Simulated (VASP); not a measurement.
ZnPt3

Input file:

```
ALGO = Normal ; EDIFF = 1E-7
ENCUT = 520 ; GGA = CA
ISIF = 2 ; ISMEAR = 1
LASPH = T ; LCHARG = T
LELF = T ; LREAL = F
LVHAR = T ; LWAVE = F
NBANDS = 29 ; NELM = 100
PREC = Accurate ; SIGMA = 0.1
```

Launched as:

```sh
cat potpaw_LDA.64/Zn/POTCAR potpaw_LDA.64/Pt/POTCAR > POTCAR
mpirun -np 1 vasp_std > vasp.out
```

Below, planes, directions and counts refer to the conventional cell (a = 3.89 Å, b = 3.89 Å, c = 3.89 Å, α = 90.00°, β = 90.00°, γ = 90.00°).

Space group Pm-3m; computed pressure about −8 GPa in this cell.

All numbers below come from Kohn-Sham DFT of a periodic cell, LDA, VASP PAW LDA potentials, recommended (VASP).

> What can the converged valence pseudo-density and electron localisation function tell about the bonding?

Zn–Pt (2.75 Å): the density is about 0.29 e/Å³ at the midpoint; the ELF is about 0.30 at the midpoint: no shared electron pair shows on this line.

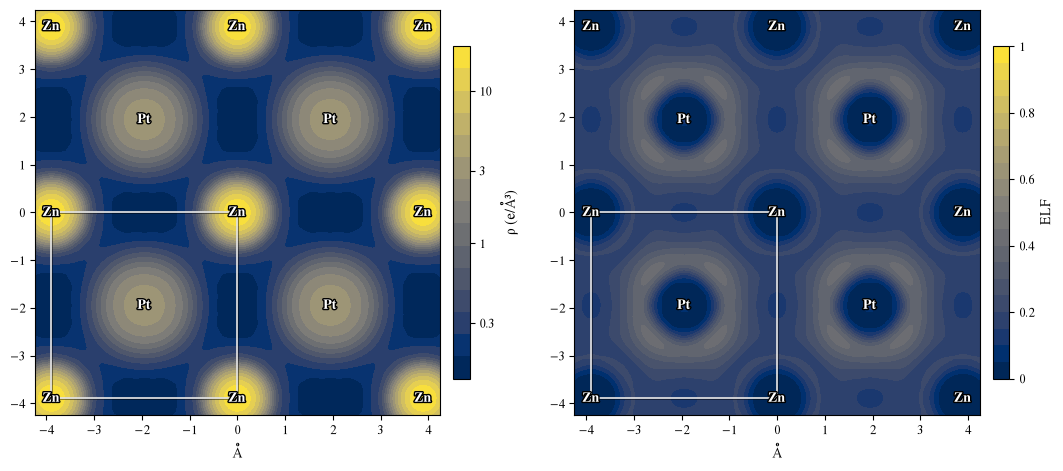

Computed valence pseudo-density and electron localisation function on the (100) plane of the conventional cell, in this order. 

The density is the valence pseudo-density of a PAW calculation; it isn't the true density close to the nuclei.

Time and hardware: the LDA single point behind this (4 atoms in its input) took 30 s of wall time on one MPI rank of Intel Xeon Platinum 8488C (Sapphire Rapids). The host was shared with other jobs, which can slow a run.
